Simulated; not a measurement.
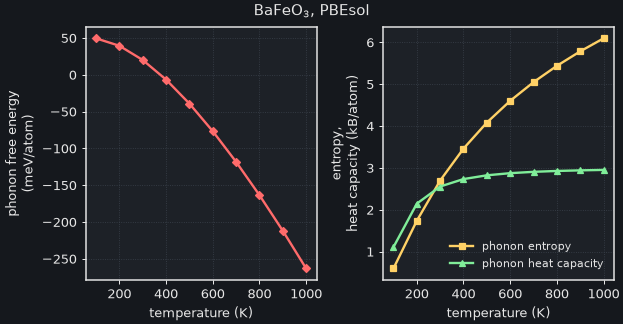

The picture above shows the phonon free energy, phonon entropy and phonon heat capacity against temperature for BaFeO₃, space group Pm-3m (No. 221).

Structure:
```
Ba Fe O
1.0
     3.89076    0.00000    0.00000
     0.00000    3.89076    0.00000
     0.00000    0.00000    3.89076
Ba Fe O
1 1 3
Direct
  0.00000 0.00000 0.00000
  0.50000 0.50000 0.50000
  0.50000 0.50000 0.00000
  0.00000 0.50000 0.50000
  0.50000 0.00000 0.50000
```

How it was computed, with an electronic-structure code: plane-wave density functional theory, PAW datasets, Gaussian smearing 0.15 eV: harmonic lattice thermodynamics at fixed volume from displacements in the supercell given; kB is Boltzmann's constant. Level: PBEsol, collinear spin. The state reached is ferromagnetic.

```tsv
setting	value
PAW set	soft_2
wave cutoff	420 eV
k mesh of unit cell	10×10×10
supercell	(2, 2, 2)
```

> Read off the course of the phonon free energy.

It falls from 50 meV/atom at temperature 100 K to −263 meV/atom at 1000 K.

> Read off the course of the phonon entropy.

It rises from 0.600 kB/atom at temperature 100 K to 6.098 kB/atom at 1000 K.

Caveats: a metal or a gap under 0.1 eV, low and unstable modes depend on mesh and smearing.

The computed values:

```csv
temperature (K),phonon free energy (meV/atom),phonon entropy (kB/atom),phonon heat capacity (kB/atom)
100,50,0.600,1.109
200,40,1.739,2.148
300,20,2.700,2.558
400,-6,3.464,2.736
500,-39,4.085,2.826
600,-77,4.605,2.877
700,-118,5.051,2.909
800,-163,5.441,2.930
900,-212,5.787,2.944
1000,-263,6.098,2.955
```

Timing: the PBEsol phonon run behind this took 22 min (wall time) on 4 threads of Arm Neoverse V1, with a peak memory of 5.9 GiB. The command was `dft run input.yaml --threads 4 --pin off --max-ram 7168MiB --backend cpu --events-out ev --progress --plain --runs-dir out`. The host was shared, and the program was a development build.
